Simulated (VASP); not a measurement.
SnO$_{2}$: optical-spectrum calculation (part 1 of 4)

The run: optical-spectrum calculation of SnO$_{2}$ (Imma, 12 atoms in the cell). Method and program: Kohn-Sham DFT of a periodic cell, PBE, VASP PAW PBE potentials, recommended, no spin polarisation (VASP 6.6.1).

The structure derives from a Materials Project entry.

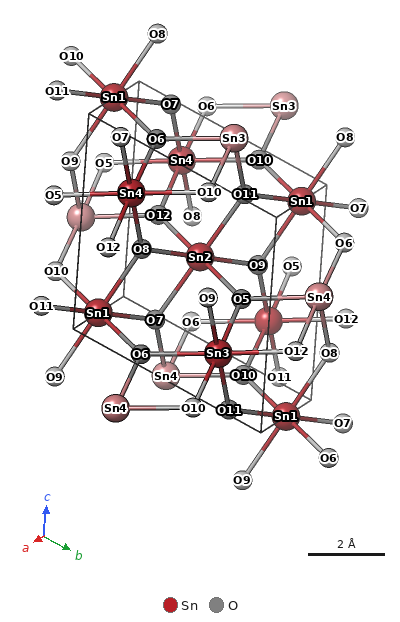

**Figure 1.** The structure (ball-and-stick view of the cell of the calculation, seen slightly off an axis; neighbours outside the cell are drawn fainter; atoms are numbered from 1 in the order of the input).

## INCAR
```
PREC = Accurate
ENCUT = 520
EDIFF = 1E-7
ISMEAR = 0
SIGMA = 0.02
LREAL = F
LASPH = T
NELM = 60
ALGO = Fast
ISIF = 2
LWAVE = F
LCHARG = F
GGA = PE
LOPTICS = T
NBANDS = 76
NEDOS = 1000
CSHIFT = 0.1
```

## KPOINTS
```
Automatic mesh
0
Gamma
  5 5 5
```

## POSCAR
```
SnO2
1.0
   -3.2488970000      3.4144700000      3.4140210000
    3.2488970000     -3.4144700000      3.4140210000
    3.2488970000      3.4144700000     -3.4140210000
Sn O
4 8
Direct
    0.5000000000      0.0000000000      0.0000000000
    0.5000000000      0.5000000000      0.5000000000
    0.0035990000      0.7535990000      0.2500000000
    0.9964010000      0.2464010000      0.7500000000
    0.8064960000      0.8037740000      0.4972780000
    0.8064960000      0.3092180000      0.0027220000
    0.3024350000      0.2459400000      0.0564950000
    0.6894450000      0.2459400000      0.4435050000
    0.3105550000      0.7540600000      0.5564950000
    0.1935040000      0.6907820000      0.9972780000
    0.6975650000      0.7540600000      0.9435050000
    0.1935040000      0.1962260000      0.5027220000
```

Machine: 1 thread of Intel Xeon (Sapphire Rapids), 176 GiB of memory available, shared host.

Command:
```bash
cat potpaw_PBE.64/Sn_d/POTCAR potpaw_PBE.64/O/POTCAR > POTCAR
mpirun -np 1 vasp_std > vasp.out
```

## OSZICAR
```
N       E                     dE             d eps       ncg     rms          rms(c)
DAV:   1     0.151749301700E+04    0.15175E+04   -0.46052E+04  4960   0.215E+03
DAV:   2     0.244047261091E+03   -0.12734E+04   -0.11574E+04  4176   0.656E+02
DAV:   3    -0.616368876328E+02   -0.30568E+03   -0.29406E+03  4488   0.239E+02
DAV:   4    -0.862544674730E+02   -0.24618E+02   -0.24307E+02  5004   0.749E+01
DAV:   5    -0.868655559086E+02   -0.61109E+00   -0.60998E+00  4656   0.126E+01    0.221E+01
RMM:   6    -0.746215735997E+02    0.12244E+02   -0.27992E+01  5284   0.189E+01    0.715E+00
RMM:   7    -0.746668636483E+02   -0.45290E-01   -0.21795E+00  5666   0.703E+00    0.454E+00
RMM:   8    -0.746174768022E+02    0.49387E-01   -0.45047E-01  5496   0.312E+00    0.719E-01
RMM:   9    -0.746153372140E+02    0.21396E-02   -0.11799E-01  6284   0.149E+00    0.292E-01
RMM:  10    -0.746205342541E+02   -0.51970E-02   -0.41737E-02  5993   0.827E-01    0.381E-01
RMM:  11    -0.746189089012E+02    0.16254E-02   -0.81888E-03  6212   0.439E-01    0.775E-02
RMM:  12    -0.746190905290E+02   -0.18163E-03   -0.27165E-03  6747   0.194E-01    0.383E-02
RMM:  13    -0.746191197758E+02   -0.29247E-04   -0.33741E-04  6768   0.680E-02    0.344E-02
RMM:  14    -0.746191289062E+02   -0.91304E-05   -0.12579E-04  6169   0.408E-02    0.316E-02
RMM:  15    -0.746191117556E+02    0.17151E-04   -0.42985E-05  5557   0.281E-02    0.153E-02
RMM:  16    -0.746191130144E+02   -0.12588E-05   -0.76906E-06  6089   0.120E-02    0.646E-03
RMM:  17    -0.746191138208E+02   -0.80641E-06   -0.33028E-06  5855   0.837E-03    0.107E-03
RMM:  18    -0.746191141790E+02   -0.35821E-06   -0.11501E-06  5051   0.414E-03    0.103E-03
RMM:  19    -0.746191141881E+02   -0.90895E-08   -0.21622E-07  3543   0.200E-03
   1 F= -.74619114E+02 E0= -.74619114E+02  d E =-.322844E-13
 imaginary and real dielectric function
```

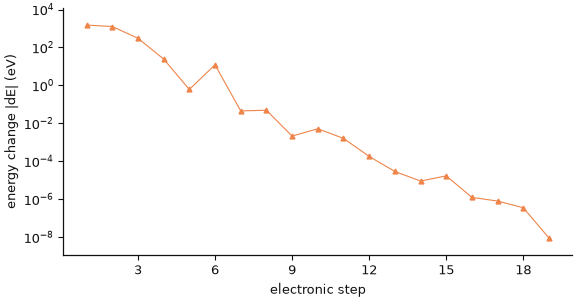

**Figure 2.** Convergence of the self-consistent field: energy change |dE| against the electronic step. It takes 19 electronic steps. The density is held fixed in the first few steps, and dE rises again when its update begins.

## Parts of OUTCAR
```
PREC = Accurate
   ENCUT = 520
   EDIFF = 1E-7
   ISMEAR = 0
   LREAL = F
   LASPH = T
   NELM = 60
   ISIF = 2
   GGA = PE

 ion  position               nearest neighbor table
   1  0.500  0.000  0.000-   6 2.09  10 2.09   7 2.09  11 2.09   8 2.09   9 2.09   2 3.25   2 3.25

   2  0.500  0.500  0.500-   5 2.09  12 2.09   9 2.09   8 2.09  11 2.09   7 2.09   1 3.25   1 3.25

   3  0.004  0.754  0.250-  10 2.09  12 2.09   9 2.09  11 2.09   5 2.10   6 2.10   4 3.25   4 3.25

   4  0.996  0.246  0.750-   6 2.09   5 2.09   8 2.09   7 2.09  12 2.10  10 2.10   3 3.25   3 3.25

   5  0.806  0.804  0.497-   4 2.09   2 2.09   3 2.10
   6  0.806  0.309  0.003-   4 2.09   1 2.09   3 2.10
   7  0.302  0.246  0.056-   4 2.09   1 2.09   2 2.09
   8  0.689  0.246  0.444-   4 2.09   2 2.09   1 2.09
   9  0.311  0.754  0.556-   3 2.09   2 2.09   1 2.09
  10  0.194  0.691  0.997-   3 2.09   1 2.09   4 2.10
  11  0.698  0.754  0.944-   3 2.09   1 2.09   2 2.09
  12  0.194  0.196  0.503-   3 2.09   2 2.09   4 2.10

  LATTYP: Found a body centered orthorhombic cell.
 ALAT       =     6.4977940000
 B/A-ratio  =     1.0508246337
 C/A-ratio  =     1.0509628345

  Lattice vectors:

 A1 = (  -3.2488970000,  -3.4144700000,   3.4140210000)
 A2 = (   3.2488970000,  -3.4144700000,  -3.4140210000)
 A3 = (   3.2488970000,   3.4144700000,   3.4140210000)

Analysis of symmetry for initial positions (statically):
=====================================================================
 Subroutine PRICEL returns:
 Original cell was already a primitive cell.

 Routine SETGRP: Setting up the symmetry group for a
 body centered orthorhombic supercell.

 Subroutine GETGRP returns: Found  8 space group operations
 (whereof  4 operations were pure point group operations)
 out of a pool of  8 trial point group operations.

The static configuration has the point symmetry C_2h.
 The point group associated with its full space group is D_2h.

Analysis of symmetry for dynamics (positions and initial velocities):
=====================================================================
 Subroutine PRICEL returns:
 Original cell was already a primitive cell.

 Routine SETGRP: Setting up the symmetry group for a
 body centered orthorhombic supercell.

 Subroutine GETGRP returns: Found  8 space group operations
 (whereof  4 operations were pure point group operations)
 out of a pool of  8 trial point group operations.

The dynamic configuration has the point symmetry C_2h.
 The point group associated with its full space group is D_2h.

 Subroutine INISYM returns: Found  8 space group operations
 (whereof  4 operations are pure point group operations),
 and found     1 'primitive' translations

----------------------------------------------------------------------------------------

                                     Primitive cell

  volume of cell :     151.4905

  direct lattice vectors                    reciprocal lattice vectors
    -3.248897000  3.414470000  3.414021000     0.000000000  0.146435611  0.146454869
     3.248897000 -3.414470000  3.414021000     0.153898385  0.000000000  0.146454869
     3.248897000  3.414470000 -3.414021000     0.153898385  0.146435611  0.000000000

  length of vectors
     5.819748834  5.819748834  5.819748834     0.207104845  0.212447032  0.212433756

  position of ions in fractional coordinates (direct lattice)
     0.500000000  0.000000000  0.000000000
     0.500000000  0.500000000  0.500000000
     0.003599000  0.753599000  0.250000000
     0.996401000  0.246401000  0.750000000
     0.806496000  0.803774000  0.497278000
     0.806496000  0.309218000  0.002722000
     0.302435000  0.245940000  0.056495000
     0.689445000  0.245940000  0.443505000
     0.310555000  0.754060000  0.556495000
     0.193504000  0.690782000  0.997278000
     0.697565000  0.754060000  0.943505000
     0.193504000  0.196226000  0.502722000

  ion indices of the primitive-cell ions
   primitive index   ion index
                 1           1
                 2           2
                 3           3
                 4           4
                 5           5
                 6           6
                 7           7
                 8           8
                 9           9
                10          10
                11          11
                12          12

----------------------------------------------------------------------------------------

 KPOINTS: Automatic mesh

Automatic generation of k-mesh.
 Grid dimensions read from file:
 generate k-points for:    5    5    5

 Generating k-lattice:

  Cartesian coordinates                     Fractional coordinates (reciprocal lattice)
     0.000000000  0.029287122  0.029290974     0.200000000  0.000000000  0.000000000
     0.030779677  0.000000000  0.029290974     0.000000000  0.200000000  0.000000000
     0.030779677  0.029287122  0.000000000     0.000000000  0.000000000  0.200000000

  Length of vectors
     0.041420969  0.042489406  0.042486751

  Shift w.r.t. Gamma in fractional coordinates (k-lattice)
     0.000000000  0.000000000  0.000000000

 Subroutine IBZKPT returns following result:
 ===========================================

 Found     27 irreducible k-points:

 Following reciprocal coordinates:
            Coordinates               Weight
  0.000000  0.000000  0.000000      1.000000
  0.200000 -0.000000  0.000000      4.000000
  0.400000  0.000000 -0.000000      4.000000
  0.000000  0.200000  0.000000      4.000000
  0.200000  0.200000  0.000000      8.000000
  0.400000  0.200000  0.000000      8.000000
 -0.400000  0.200000  0.000000      8.000000
 -0.200000  0.200000  0.000000      4.000000
  0.000000  0.400000 -0.000000      4.000000
  0.200000  0.400000 -0.000000      8.000000
  0.400000  0.400000  0.000000      8.000000
 -0.400000  0.400000 -0.000000      4.000000
 -0.200000  0.400000 -0.000000      8.000000
  0.200000  0.200000  0.200000      8.000000
 -0.200000  0.200000  0.200000      2.000000
 -0.400000  0.400000  0.200000      4.000000
 -0.200000  0.400000  0.200000      4.000000
  0.400000 -0.400000  0.200000      4.000000
 -0.400000 -0.400000  0.200000      8.000000
 -0.200000 -0.400000  0.200000      4.000000
  0.200000 -0.200000  0.200000      2.000000
  0.400000 -0.200000  0.200000      4.000000
 -0.400000 -0.200000  0.200000      4.000000
 -0.200000 -0.200000  0.200000      2.000000
 [... further k-points ...]
   k-points           NKPTS =     27   k-points in BZ     NKDIM =     27   number of bands    NBANDS=     76
   number of dos      NEDOS =   1000   number of ions     NIONS =     12
   total plane-waves  NPLWV = 110592
   dimension x,y,z NGX =    48 NGY =   48 NGZ =   48
   dimension x,y,z NGXF=    96 NGYF=   96 NGZF=   96
   ions per type =               4   8
   NGX,Y,Z   is equivalent  to a cutoff of  13.71, 13.71, 13.71 a.u.
   NGXF,Y,Z  is equivalent  to a cutoff of  27.42, 27.42, 27.42 a.u.
 SYSTEM =  unknown system
   PREC   = accura    normal or accurate (medium, high low for compatibility)
   ISTART =      0    job   : 0-new  1-cont  2-samecut
   ICHARG =      2    charge: 1-file 2-atom 10-const
   ISPIN  =      1    spin polarized calculation?
   LNONCOLLINEAR =      F non collinear calculations
   LSORBIT =      F    spin-orbit coupling
   LASPH  =      T    aspherical Exc in radial PAW
   ENCUT  =  520.0 eV  38.22 Ry    6.18 a.u.  10.82 10.82 10.82*2*pi/ulx,y,z
   NELM   =     60;   NELMIN=  2; NELMDL= -5     # of ELM steps
   EDIFF  = 0.1E-06   stopping-criterion for ELM
   LREAL  =      F    real-space projection
   EDIFFG = 0.1E-05   stopping-criterion for IOM
   NSW    =      0    number of steps for IOM
   IBRION =     -1    ionic relax: 0-MD 1-quasi-New 2-CG
   NFREE  =      0    steps in history (QN), initial steepest desc. (CG)
   ISIF   =      2    stress and relaxation
   ISYM   =      2    0-nonsym 1-usesym 2-fastsym
   POTIM  = 0.5000    time-step for ionic-motion
   TEBEG  =    0.0;   TEEND  =   0.0 temperature during run
   PSTRESS=    0.0 pullay stress
   NELECT =     104.0000    total number of electrons
   NUPDOWN=      -1.0000    fix difference up-down
   EMIN   =  10.00;   EMAX   =-10.00  energy-range for DOS
   EFERMI =   0.00;   METHOD = LEGACY
   ISMEAR =     0;   SIGMA  =   0.02  broadening in eV -4-tet -1-fermi 0-gaus
   EFERMI_NEDOS =   21; number of points for ismear=-14 and -15
   IALGO  =     68    algorithm
   IMIX   =      4    mixing-type and parameters
     AMIX     =   0.40;   BMIX     =  1.00
     AMIX_MAG =   1.60;   BMIX_MAG =  1.00
  volume/ion in A,a.u.               =      12.62        85.19
  Fermi-wavevector in a.u.,A,eV,Ry     =   1.444189  2.729122 28.377438  2.085683
  Thomas-Fermi vector in A             =   2.562512
   LORBIT       =      0    0 simple, 1 ext, 2 COOP (PROOUT), +10 PAW based schemes
   GGA     = PE    functional components
   LHFCALC =     F    Hartree Fock is set to
   AEXX    =    0.0000 exact exchange contribution
   IVDW    =     0    specifies the selected vdW correction
   LEPSILON=     F    determine dielectric tensor
   LRPA    =     F    only Hartree local field effects (RPA)
 non-spin polarized calculation
 RMM-DIIS sequential band-by-band and
 Gauss-broadening in eV      SIGMA  =   0.02
  energy-cutoff  :      520.00
  volume of cell :      151.49
 maximum number of plane-waves:      4098
 NGX is ok and might be reduce to    48
   NGX = 21   NGY = 21   NGZ = 21

 number of electron     104.0000018 magnetization

 Free energy of the ion-electron system (eV)
  ---------------------------------------------------
  ext. energy  EPLUGINS =         0.00000000
  ---------------------------------------------------
  free energy    TOTEN  =       -74.61911419 eV

  energy without entropy =      -74.61911419  energy(sigma->0) =      -74.61911419

 E-fermi :   5.5827     XC(G=0): -10.9583     alpha+bet :-13.4976

 val. band max:        5.4894225127   @ k =   0.0000   0.0000   0.0000
 cond. band min:       6.1046224177   @ k =   0.0000   0.0000   0.0000
 fundamental gap:      0.6151999050
 Fermi energy:         5.5826995016

 k-point     1 :       0.0000    0.0000    0.0000
  band No.  band energies     occupation
      1     -15.5392      2.00000
      2     -15.3297      2.00000
      3     -15.3292      2.00000
      4     -14.9290      2.00000
      5     -14.9287      2.00000
      6     -14.8790      2.00000
      7     -14.6987      2.00000
      8     -14.6710      2.00000
      9     -14.6709      2.00000
     10     -14.6102      2.00000
     11     -14.5792      2.00000
     12     -14.5584      2.00000
     13     -14.5580      2.00000
     14     -14.5256      2.00000
     15     -14.5255      2.00000
     16     -14.5116      2.00000
     17     -14.4777      2.00000
     18     -14.4768      2.00000
     19     -14.4677      2.00000
     20     -14.4676      2.00000
     21     -13.1449      2.00000
     22     -11.4435      2.00000
     23     -11.4406      2.00000
     24     -11.4395      2.00000
     25     -11.4364      2.00000
     26     -10.2562      2.00000
     27     -10.2561      2.00000
     28      -9.9354      2.00000
     29      -2.4617      2.00000
     30      -2.2376      2.00000
     31      -2.2354      2.00000
     32       0.7331      2.00000
     33       0.7342      2.00000
     34       1.6128      2.00000
     35       1.6136      2.00000
     36       1.7090      2.00000
     37       2.5997      2.00000
     38       2.9794      2.00000
     39       2.9795      2.00000
     40       3.0753      2.00000
     41       3.0754      2.00000
     42       3.5113      2.00000
     43       3.5221      2.00000
     44       4.2263      2.00000
     45       4.2272      2.00000
     46       4.5782      2.00000
     47       4.5819      2.00000
     48       4.7103      2.00000
     49       4.7200      2.00000
     50       4.7574      2.00000
     51       4.7662      2.00000
     52       5.4894      2.00000
     53       6.1046      0.00000
     54       9.7938      0.00000
     55       9.7965      0.00000
     56      11.1185      0.00000
     57      11.5079      0.00000
     58      11.5085      0.00000
     59      14.0887      0.00000
     60      14.0890      0.00000
     61      15.5328      0.00000
     62      15.6898      0.00000
     63      15.9904      0.00000
     64      15.9916      0.00000
```

Cost: the VASP run behind this (12 atoms in its input) took 9.1 min on one MPI rank of Intel Xeon Platinum 8488C (Sapphire Rapids). The machine was shared, so the time is rough.
